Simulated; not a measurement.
# Band-structure calculation of NaHg2 (part 1 of 2)

System: NaHg2 (slab, 12 atoms in the cell).
Method: DFT PBE, scalar-relativistic, plane waves, PAW, no spin polarisation.

The structure derives from an entry of the Crystallography Open Database. It belongs to a series of runs on one base structure; here: bands of the relaxed slab.

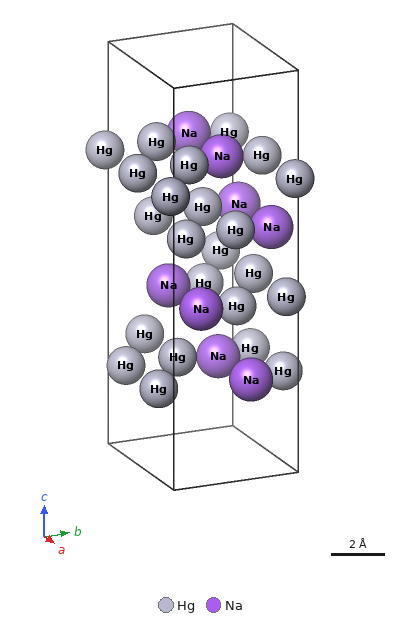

Figure 1. The input geometry (spheres-only view of the 2 × 1 repeat of the cell, with the vacuum cut short, seen slightly off an axis).

### Input
```yaml
crystal:
  lattice:
    - [5.1819229421, 0.0, 0.0]
    - [-2.5909614711, 5.5791497406, 0.0]
    - [0.0, 0.0, 23.8876116569]
  atoms:
    - { symbol: Hg, position: [0.5031438067, 0.0095254019, 0.3180737515] }
    - { symbol: Na, position: [0.8309599895, 0.664411057, 0.326509612] }
    - { symbol: Hg, position: [0.127888897, 0.2592652244, 0.3481853318] }
    - { symbol: Hg, position: [0.3395900332, 0.6812059744, 0.4276390608] }
    - { symbol: Na, position: [0.6544170186, 0.3104221041, 0.4459286234] }
    - { symbol: Hg, position: [0.9566650689, 0.9150546061, 0.4592303619] }
    - { symbol: Hg, position: [0.1608457112, 0.3199665583, 0.5407696575] }
    - { symbol: Na, position: [0.4630937587, 0.9245991331, 0.5540713757] }
    - { symbol: Hg, position: [0.7779207823, 0.5538153415, 0.5723609267] }
    - { symbol: Hg, position: [0.9896215083, 0.9757559019, 0.65181472] }
    - { symbol: Na, position: [0.2865504668, 0.5706101599, 0.6734903702] }
    - { symbol: Hg, position: [0.6143666087, 0.225495837, 0.6819262084] }
basis:
  ecutwfc: 420
kpoints:
  mp_grid: { grid: [8, 6, 1] }
  band_path:
    path: [[0.5, 0, 0], [0, 0, 0], [0, 0.5, 0], [0.5, 0.5, 0], [0, 0, 0]]
    npoints: 12
hamiltonian:
  xc: pbe
scf:
  occupations: { method: gaussian, width: 0.1 }
  n_extra_bands: 30
output:
  forces: true
  eigenvalues: true
  populations: true
  fatbands: true
  write_density: true
  write_potential: true
  elf: true
  volumetric_format: npy
efield:
  axis: 3
  dipole_correction: true
  ramp_width: 0.04
```

Launch command:
```bash
dft run input.yaml --threads 4 --pin off --max-ram 10240MiB --backend cpu --events-out ev --progress --plain --runs-dir out
```

### Output
```
scf.n_extra_bands = 30 over 98 filled bands (N_el = 196.0): the run solves 128 bands
Engine: dft, aarch64-unknown-linux-gnu
Pseudopotentials: kind: paw
Pseudopotential: Hg, paw, valence charge 20, recommended cutoff 420 eV (normal), Hg.paw
Pseudopotential: Na, paw, valence charge 9, recommended cutoff 420 eV (normal), Na.paw
Functional definition: PBE
  parameter kappa = 0.804
  parameter beta = 0.06672455060314922
  exchange = pbe_x(kappa = kappa, mu = beta*pi^2/3)
  correlation = pbe_c(beta = beta)
Crystal: 12 atoms, lattice volume = 690.608 Å³
Basis set: ecut = 420 eV, 13497 PW (Γ), exchange–correlation on 72×90×320 points (8 copies of the dense FFT grid, shifted against one another)
Bands: 128, of which v1, the nominal top of the filled ones, is band 98 counted from 1 (97 counted from 0)
Symmetry: 1 space group operations
k-points: 26 of 48 (time reversal used)
Non-local potential: Hg, projectors of the file, l = 0: 3, l = 1: 2, l = 2: 2, l = 3: 1
Non-local potential: Na, projectors of the file, l = 0: 3, l = 1: 2, l = 2: 1
PAW form: soft (Blöchl's): semilocal exchange-correlation on the pseudo side does not see the compensation charge
PAW one-centre angular grid: Hg, 590 points (default); XC on 64 Gauss nodes
PAW one-centre angular grid: Na, 110 points (default); XC on 64 Gauss nodes
Initial density: superposition of atomic densities (neutral atoms: chi_scale 0, normalization atom), corrected by the library's trained network
Initial wavefunctions: pseudopotential atomic-orbital guess
Functional: x = pbe(κ = 0.804, μ = 0.2195149727645171), c = pbe(β = 0.06672455060314922)
SCF iter   1: F=—  HF=-116455.373567 eV  |F-HF|=—  |Δ(HF+E_count)|=         —  Δρ=1.23e-3  dr2=6.69e-2  ethr=1.77e-3  p=-0.000 e·Å  D=-2.04e-8 V/Å  ΔV_dip=0.00 eV  dr2_dipole=1.36e-8  V_vac-E_F(+/−)=3.43/3.43 eV  ⟨swp⟩=8.0  Hψ=14101  notcnv=0  defer=350
efield: sawtooth ramp at fractional position 0.9800 (placed from the atoms, in the widest stretch of the axis that holds none; the zero of the levels goes with the place), width 0.0400; the density the first Hamiltonian is built on has a dipole p = -0.000 e·Å; the dipole correction subtracts the counter field D = -2.04e-8 V/Å, which shifts the + side's vacuum level by +0.00 eV against the − side's; the planar-averaged density in the ramp window peaks in size at 7.4e-6 e/Å³
preconditioner: auto → LDOS  [metal: Δε(μ)=0.021 eV  Ē_g=10.588 eV  σ=0.100 eV  W_gap=0.12  n_scr=118 (ndim 8)  ℏωp=14.1 eV  f_vac=0.526  D(μ)=3.93/eV (n_scr^D=6)  β→1.0]
SCF iter   2: F=—  HF=-116455.369853 eV  |F-HF|=—  |Δ(HF+E_count)|=   3.71e-3  Δρ=6.53e-4  dr2=4.26e-3  ethr=3.41e-5  p=-0.000 e·Å  D=-2.64e-6 V/Å  ΔV_dip=0.00 eV  dr2_dipole=2.48e-8  V_vac-E_F(+/−)=3.39/3.39 eV  ⟨swp⟩=2.2  Hψ=5220  notcnv=0  defer=496
SCF iter   3: F=—  HF=-116455.370415 eV  |F-HF|=—  |Δ(HF+E_count)|=   5.63e-4  Δρ=6.07e-4  dr2=3.88e-3  ethr=2.17e-6  p=-0.000 e·Å  D=-9.79e-7 V/Å  ΔV_dip=0.00 eV  dr2_dipole=1.76e-9  V_vac-E_F(+/−)=3.37/3.36 eV  ⟨swp⟩=2.0  Hψ=5102  notcnv=0  defer=496
SCF iter   4: F=—  HF=-116455.369482 eV  |F-HF|=—  |Δ(HF+E_count)|=   9.33e-4  Δρ=9.39e-5  dr2=8.41e-5  ethr=1.98e-6  p=0.000 e·Å  D=7.27e-7 V/Å  ΔV_dip=-0.00 eV  dr2_dipole=1.14e-11  V_vac-E_F(+/−)=3.36/3.36 eV  ⟨swp⟩=2.1  Hψ=4436  notcnv=0  defer=496
SCF iter   5: F=—  HF=-116455.369511 eV  |F-HF|=—  |Δ(HF+E_count)|=   2.96e-5  Δρ=3.15e-5  dr2=7.70e-6  ethr=4.29e-8  p=-0.000 e·Å  D=-2.10e-7 V/Å  ΔV_dip=0.00 eV  dr2_dipole=2.10e-10  V_vac-E_F(+/−)=3.36/3.36 eV  ⟨swp⟩=2.0  Hψ=4961  notcnv=0  defer=496
SCF iter   6: F=—  HF=-116455.369511 eV  |F-HF|=—  |Δ(HF+E_count)|=   2.76e-7  Δρ=8.49e-6  dr2=6.08e-7  ethr=3.93e-9  p=0.000 e·Å  D=1.37e-7 V/Å  ΔV_dip=-0.00 eV  dr2_dipole=3.48e-12  V_vac-E_F(+/−)=3.36/3.36 eV  ⟨swp⟩=2.1  Hψ=4680  notcnv=0  defer=496
SCF iter   7: F=-116455.369512 eV  HF=-116455.369512 eV  |F-HF|=1.56e-8  |Δ(HF+E_count)|=   4.92e-7  Δρ=2.21e-6  dr2=4.28e-8  ethr=5.10e-11  p=-0.000 e·Å  D=-2.83e-9 V/Å  ΔV_dip=0.00 eV  dr2_dipole=7.11e-14  V_vac-E_F(+/−)=3.36/3.36 eV  ⟨swp⟩=21.4  Hψ=27906  notcnv=0
SCF 1 converged in 7 iterations: F = -116455.369512 eV  dr2 = 4.28e-8
  greatest PAW one-centre occupation: 1.000 electrons in one spin orbital (limit 2), on the Hg atom at site 8 (counted from 0), in its partial waves of l = 0
NSCF: frozen V_eff on 49 k-points
efield: sawtooth ramp at fractional position 0.9800 (kept from the solve that this one continues, or follows in the run), width 0.0400; the density the first Hamiltonian is built on has a dipole p = -0.000 e·Å; the dipole correction subtracts the counter field D = -2.83e-9 V/Å, which shifts the + side's vacuum level by +0.00 eV against the − side's; the planar-averaged density in the ramp window peaks in size at 3.9e-7 e/Å³
WARN: The output density's exchange-correlation potential varies sharply where the density is thin. Do not read a vacuum level from v_tot or v_xc, or from such a field of the output density. On a cell that repeats whose density bears no net charge and no dipole along the vacuum's axis use v_es (v_loc + v_h of the components); under efield.dipole_correction with no amplitude use v_es + v_field, which holds any external_charges[].barrier, or the levels of the report's work_function block, which leave it out; under a non-zero efield.amplitude the vacuum is tilted and has no level; on a cell that repeats and bears such a dipole with no correction it is tilted too, and efield.dipole_correction with no amplitude gives each side of its ramp a level where efield: is served; in a cell that repeats whose density bears a net charge (total_charge, or a fill off its count) it is curved and has none; of a slab under crystal.periodic whose density bears no net charge use v_es, which has a level on each side, short of where the two are joined; of another it falls or rises all the way out and has none; of a slab beside external_charges read slab_vacuum_level instead, which it has where they leave it neutral. The grid or the basis barely resolves most such structure, and the values can differ between equally converged runs; as a rule a tighter scf.convergence.dr2_threshold does not remove it. Where the density itself ripples (under the LDA too) a higher basis.ecutwfc lessens it. The files hold the spikes' plane waves up to the density's cutoff. Files: v_tot_of_output_density and the like, and their columns of v_z.tsv (output.write_potential); v_xc_of_output_density and the like, and their columns of v_comp_z.tsv (output.write_potential_components). Measured: with its Gaussian average of σ = 0.25 Å subtracted twice, the exchange-correlation potential is over 0.1 eV at 1393 of the grid points where the equally averaged density (valence and model cores) is under 1e-3 e/Å³, and 0.571 eV at the most among them, at an averaged density of 5.4e-8 e/Å³. The input density's (outcome.potential() and, of a run that writes arrays, v_tot and v_xc) is over 0.1 eV, so measured, at 5 points of its own thin density, 0.107 eV at the most. See output.write_potential in the manual, Limitations
SCF converged after 7 iterations
Free energy (F): -116455.369512 eV
Harris-Foulkes:  -116455.369512 eV  (|F-HF|=1.56e-8)
Internal energy: -116455.349510 eV  (E = F + TS)
E sigma→0 (E₀):  -116455.359511 eV
Entropy (-TS):   -0.020002 eV (-1.667 meV/atom)
Fermi energy:    2.713254 eV
Dipole field:    D = -0.000000 V/Å  (p = -0.000001 e·Å, saw-weighted, corrected)
Work function:   Φ+ = 3.3589 eV   Φ− = 3.3589 eV
Levels:          The Fermi level and band energies are counted from a zero that moves with the ramp; work functions are not
--- Per-component energies (eV) ---
  E_band       = -5990.544259
  E_kinetic    = 5317.274115
  E_local      = -179316.867596  (includes V_loc(G=0)·N_el)
  E_nonlocal   = 1033.484327
  E_hartree    = 86487.878473
  E_xc         = -1921.038034
  E_vxc        = -2300.315999  (∫ρ·V_xc dr)
  E_paw        = -80609.864416  (= ΣΔE_a)
  E_vpaw       = -3699.883063  (= ΣTr[D̂ρ^β])
  E_aug_tail   = 0.007265  (compensation charges beyond the density's cutoff)
  E_efield     = 0.000000  (sawtooth field / dipole correction)
  E_vefield    = 0.000000  (∫n·V_field dr)
  E_ewald      = 52553.776356
  E_smearing   = -0.020002  (= −TS)
  E_closure    = 0.000000  (closes the sum)
  Σ components = -116455.369512   (vs F -116455.369512, Δ=0.00e0)
--- Forces (eV/Å), atoms counted from 1 ---
  atom   1  Hg     0.00106347     0.00349835    -0.00177623
  atom   2  Na    -0.00001374     0.00084322    -0.00022114
  atom   3  Hg    -0.00065435    -0.00199783     0.00036215
  atom   4  Hg     0.00027857    -0.00112919    -0.00128936
  atom   5  Na     0.00015771     0.00105988    -0.00022831
  atom   6  Hg    -0.00029940    -0.00153047     0.00150340
  atom   7  Hg     0.00029888     0.00153100    -0.00150325
  atom   8  Na    -0.00015799    -0.00106003     0.00022823
  atom   9  Hg    -0.00027812     0.00112871     0.00128882
  atom  10  Hg     0.00065414     0.00199789    -0.00036304
  atom  11  Na     0.00001376    -0.00084311     0.00022145
  atom  12  Hg    -0.00106341    -0.00349836     0.00177712
  max |Σ_I F_I| component: 4.65e-7 eV/Å
--- Band table (eV; the first three rows and the last of 26) ---
```

The PBE single point behind this (12 atoms in its input) needed 4.2 min on 4 threads of Arm Neoverse V2, with a peak memory of 4 GiB. The host was shared, so the time is rough. The program was a development build.
